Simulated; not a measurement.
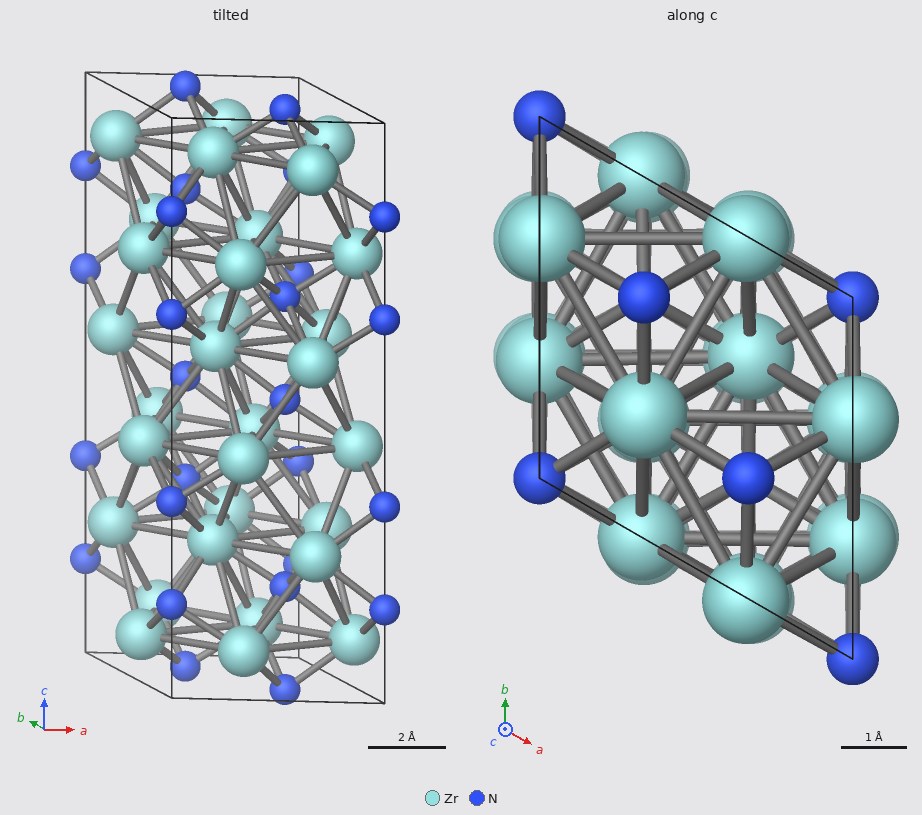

The figure gives a ball-and-stick picture of the atoms, viewed slightly off an axis and along the c axis. The frame is the conventional unit cell; atoms at its boundary are shown with their periodic copies. Cell: a = 5.60 Å, b = 5.60 Å, c = 15.58 Å, α = 90.00°, β = 90.00°, γ = 120.00°.

The structure was taken from a structure listed in the Materials Project. Earlier steps of the study, as a rule a relaxation of our own, may have changed the cell and positions, so they can lie some per cent off the listed ones. An electronic-structure calculation with the program was run on it.

Notes on the structure:

Answer. Its composition is Zr$_{3}$N$_{2}$. The lattice is rhombohedral (trigonal R) and the space group R-3c (No. 167). In the cell are 18 Zr, 12 N, which makes 6 formula units. Numbers of contacts at bonding distance: Zr 16 and N 6.

Theory: DFT PBEsol, scalar-relativistic, plane waves, PAW. Numerical settings: a basis cut at 420 eV, k-points about 0.11 Å⁻¹ apart, Gaussian smearing of 0.1 eV, no spin polarisation.

Classify it as metallic or gapped, with the value.

Answer. No gap: in this calculation bands cross the Fermi level.

How are the electrons shared out in a Bader analysis?

Answer. Zr +1.23 e; N -1.85 e.

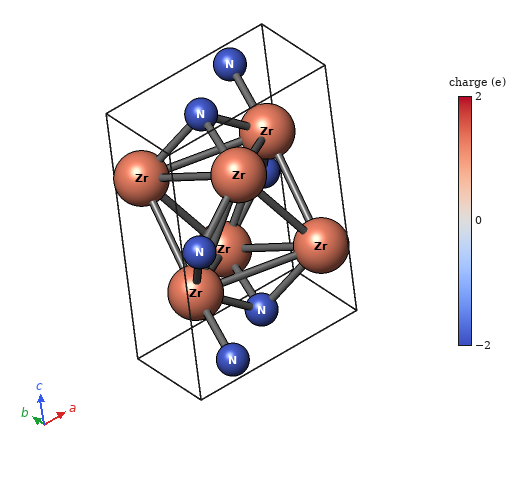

The atoms coloured by those charges. The run's cell of 10 atoms is drawn in a reduced setting, so axes and origin can differ from the first picture.

Is this an equilibrium geometry for the method given?

Answer. Yes. All forces vanish to within 0.01 eV/Å. The pressure is 0.0 GPa, close to zero.

Timing: the PBEsol single point behind this (10 atoms in its input) took 80 s of wall time on 2 threads of AMD EPYC 9R45 (Zen 5), with a peak memory of 3.1 GiB. Command: `dft run input.yaml --threads 2 --pin off --max-ram 5120MiB --backend cpu --events-out ev --progress --plain --runs-dir out`. The host was shared with other jobs. The program was a development build.
